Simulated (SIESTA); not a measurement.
**InSe: 7 runs along one coordinate**

System: InSe (C2/m, 4 atoms in the cell).
Method: Kohn-Sham DFT of a periodic cell, PBEsol, PseudoDojo 0.4 standard, converted to PSML, no spin polarisation (SIESTA 5.4.2).

The 7 runs differ only in the geometry, by an even scaling of the cell at fixed fractional positions. The structure derives from a Materials Project entry.

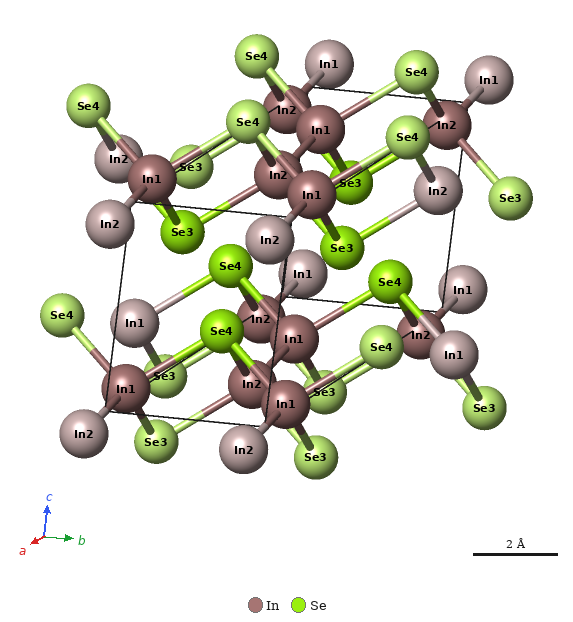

Figure 1. The structure of run 4 (ball-and-stick view of the cell 2 times as large as that of the calculation, set on its symmetry axes, seen slightly off an axis; neighbours outside the cell are drawn fainter; atoms are numbered from 1 in the order of the input). An atom can appear more than once, as a periodic image.

## Input of run 4
```
SystemName                      InSe
SystemLabel                     InSe
NumberOfSpecies                 2
NumberOfAtoms                   4
%block ChemicalSpeciesLabel
  1  49 In
  2  34 Se
%endblock ChemicalSpeciesLabel

LatticeConstant                 1.0 Ang
%block LatticeVectors
     5.8263928781    -2.0546489550     0.0000000000
     5.8263928781     2.0546489550     0.0000000000
    -1.7232330140     0.0000000000     4.7713478577
%endblock LatticeVectors
AtomicCoordinatesFormat         Fractional
%block AtomicCoordinatesAndAtomicSpecies
     0.8882032500     0.8882032500     0.0468413600  1  In
     0.1117967500     0.1117967500     0.9531586400  1  In
     0.6609275900     0.6609275900     0.6689556200  2  Se
     0.3390724100     0.3390724100     0.3310443800  2  Se
%endblock AtomicCoordinatesAndAtomicSpecies

%block kgrid.MonkhorstPack
    7   0   0  0.0
    0   7   0  0.0
    0   0   6  0.0
%endblock kgrid.MonkhorstPack
XC.Functional                   GGA
XC.Authors                      PBEsol
PAO.BasisSize                   DZP
PAO.EnergyShift                 0.003 Ry
Mesh.Cutoff                     500 Ry
OccupationFunction              FD
ElectronicTemperature           0.05 eV
MaxSCFIterations                120
SCF.MustConverge                false
SCF.Mixer.Method                Pulay
SCF.Mixer.Weight                0.25
SCF.Mixer.History               8
SCF.DM.Tolerance                5.0e-05
SCF.H.Tolerance                 1.0e-03 eV
WriteForces                     true
Charge.Mulliken                 end
%block PAO.Basis
  In 4
  n=5 0 2
    6.955 0.000
  n=5 1 2
    9.500 0.000
  n=4 2 2
    4.114 0.000
  n=5 2 1
    9.500
  Se 4
  n=4 0 2
    5.129 0.000
  n=4 1 2
    6.708 0.000
  n=3 2 2
    2.662 0.000
  n=4 2 1
    6.708
%endblock PAO.Basis
```

Command:
```bash
siesta InSe.fdf > InSe.out 2>&1
```

Run 2 differs from it as follows:
```diff
-     5.8263928781    -2.0546489550     0.0000000000
-     5.8263928781     2.0546489550     0.0000000000
-    -1.7232330140     0.0000000000     4.7713478577
+     5.7476481863    -2.0268800245     0.0000000000
+     5.7476481863     2.0268800245     0.0000000000
+    -1.6999432264     0.0000000000     4.7068622790
```

## Results, with one run withheld

```csv
run,volume per atom (Å³),"free energy per atom, from the lowest run given (meV)",pressure (GPa),gap on the mesh (eV)
1,26.846,15.60,3.42,1.26
2,27.417,?,?,?
3,27.988,0.91,0.82,1.19
4,28.559,0.00,−0.27,1.15
5,29.131,2.73,−1.23,1.11
6,29.702,8.68,−2.08,1.06
7,30.273,17.52,−2.85,1.01
```

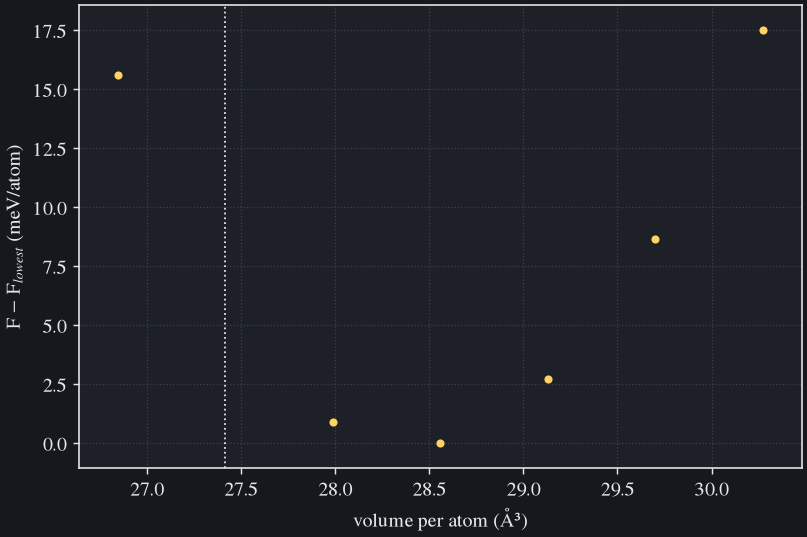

Figure 2. Free energy per atom of the runs given; the dotted line marks run 2.

Estimate the energy of run 2 from the others.

A cubic polynomial in V^(−2/3) (the Birch–Murnaghan form), fitted to the 6 runs given, misses them by at most 0.01 meV per atom. With x = V^(−2/3) − 0.10665 Å⁻², it reads F = 0.38403 − 1366.4 x + 8.9751e+05 x² + 4.0151e+06 x³ (meV per atom). At run 2 it gives 5.94 meV per atom, and the run itself gives 5.93. The slope of the fit gives a pressure −dF/dV of 2.03 GPa there, and the run prints 2.03 GPa. The fit has its minimum at 28.409 Å³ per atom, where V d²F/dV² gives 52.4 GPa. Cell shape and fractional positions are held, so this is the stiffness under even scaling; the relaxed bulk modulus wasn't computed and can be far lower in a crystal of layers, chains or molecules like this one. The gap on the mesh goes, without turning, from 1.26 eV in run 1 to 1.01 eV in run 7; run 2 has 1.22 eV. These are gaps of this functional on this mesh, which can miss the band edges; they aren't the measured gap.

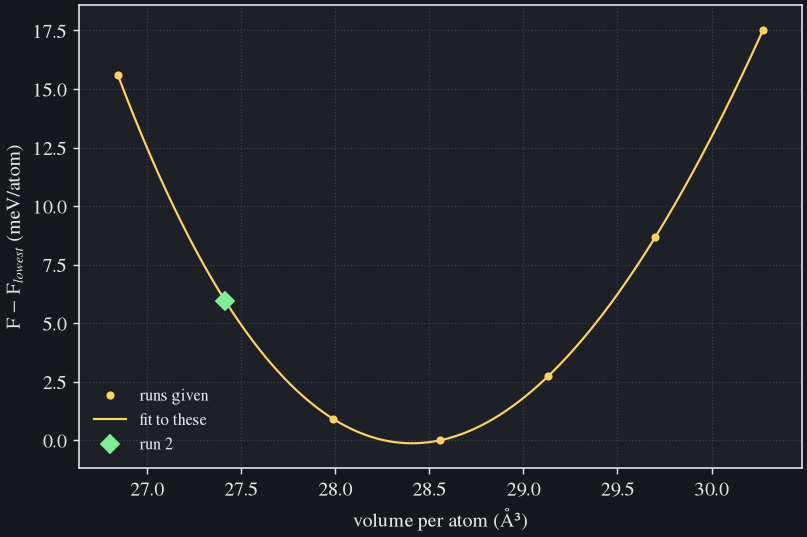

Figure 3. The fit and the withheld run.

## Some lines of the output (run 2)
```
[...]
outcell: Cell volume (Ang**3)        :    109.6679
stepf: Fermi-Dirac step function
siesta: Etot    =    -10198.609284
siesta: FreeEng =    -10198.609284
        iscf     Eharris(eV)        E_KS(eV)     FreeEng(eV)     dDmax    Ef(eV) dHmax(eV)
siesta: E_KS(eV) =           -10199.3983
siesta: E_KS - E_eggbox =    -10199.3983
siesta: Etot    =    -10199.398280
siesta: FreeEng =    -10199.398280
siesta:         Fermi =      -4.400031
siesta: Cell volume =        109.667945 Ang**3
    Orbital volume contribution        =           5.311537 eV
```

Notes: Points of doubt noted for this run: mulliken charges of long orbitals. With a small basis of atomic orbitals these values can differ much from converged plane-wave results.

Cost: 7 timed runs behind this (PBEsol single point; inputs of 4 atoms) took 2.1 to 2.7 min of wall time each (median 2.4 min), on one thread of Intel Xeon Platinum 8488C (Sapphire Rapids). The hosts were shared, so the times are rough.
